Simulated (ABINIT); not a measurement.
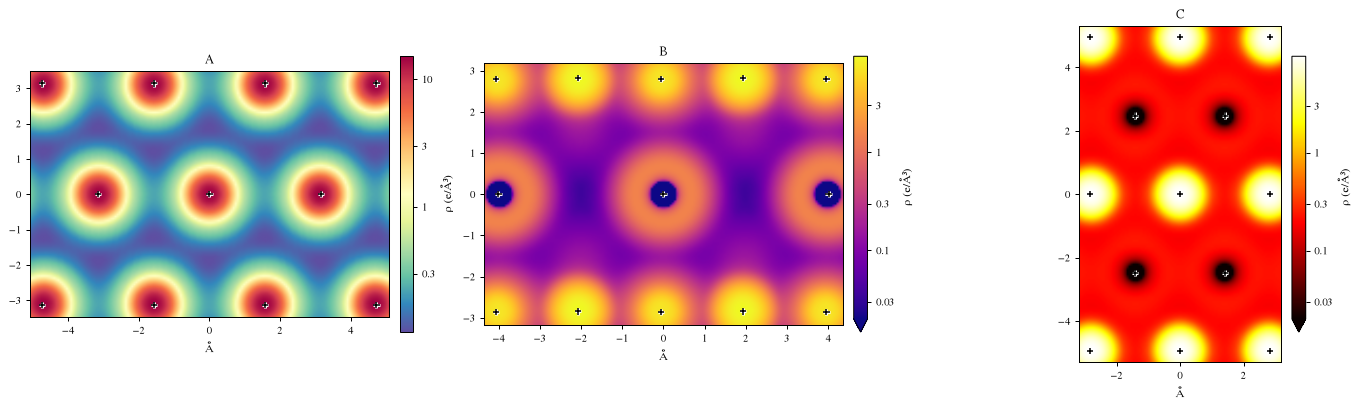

The valence pseudo-density of 3 systems, each on a plane through atoms (crosses mark nuclei in the plane).

These are results of Kohn-Sham DFT of a periodic cell, PBE, JTH PAW PBE v2.0 in ABINIT 10.8.3, not measurements.

System 1: BaTiO₃, the (110) plane of the conventional cell. Space group P1; not relaxed (largest force 0.7 eV/Å); computed pressure about 3 GPa in this cell.

```yaml
crystal:
  lattice:
    - [4.00600, 0.00000, 0.00000]
    - [0.00000, 4.00600, 0.00000]
    - [0.00000, 0.00000, 4.00600]
  atoms:
    - { symbol: Ba, position: [0.49958, 0.49322, 0.50628] }
    - { symbol: Ti, position: [0.00007, 0.99796, 0.98907] }
    - { symbol: O, position: [0.00338, 0.00764, 0.49317] }
    - { symbol: O, position: [0.00026, 0.49397, 0.00679] }
    - { symbol: O, position: [0.50262, 0.99346, 0.00855] }
```

System 2: Sb, the (011) plane of the conventional cell. Space group I4/mmm; a cell that goes back to a database of computed crystals (as listed there, or changed since), not necessarily the ambient phase.

```
Sb
1.0
     3.15308    0.00000    0.00000
     0.00000    3.15308    0.00000
     0.00000    0.00000    5.42388
Sb
2
Direct
  0.00000 0.00000 0.00000
  0.50000 0.50000 0.50000
```

System 3: TiAl, the (011̄) plane of the conventional cell. Space group P4/mmm.

```cif
data_structure
_symmetry_space_group_name_H-M 'P 1'
_symmetry_Int_Tables_number 1
_cell_length_a 2.8373
_cell_length_b 2.8373
_cell_length_c 4.0591
_cell_angle_alpha 90.000
_cell_angle_beta 90.000
_cell_angle_gamma 90.000
_cell_volume 32.68
loop_
_atom_site_label
_atom_site_type_symbol
_atom_site_fract_x
_atom_site_fract_y
_atom_site_fract_z
_atom_site_occupancy
Ti1 Ti 0.00000 0.00000 0.00000 1
Al1 Al 0.50000 0.50000 0.50000 1
```

Q: Match each panel to its system.

A: Panel A is system 2, Sb: the plane holds Sb. Sb–Sb (3.15 Å): the density is about 0.22 e/Å³ at the midpoint. Panel B is system 1, BaTiO₃: the plane holds Ba, Ti and O. Ti–O (1.99 Å): ρ is about 0.66 e/Å³ halfway. Panel C is system 3, TiAl: the plane holds Ti and Al. Ti–Ti (2.84 Å): ρ at the midpoint is about 0.22 e/Å³.

Wall time of the runs: PBE band structure (2 atoms), 33 s; PBE single point (2 runs), 58 s to 8.3 min each. They ran on one thread of Arm Neoverse V1 or Intel Xeon Platinum 8259CL (Skylake/Cascade Lake). Launch command: `abinit run.abi > log 2>&1`. Each time covers all that its run computed. The hosts were shared, so the times are rough.
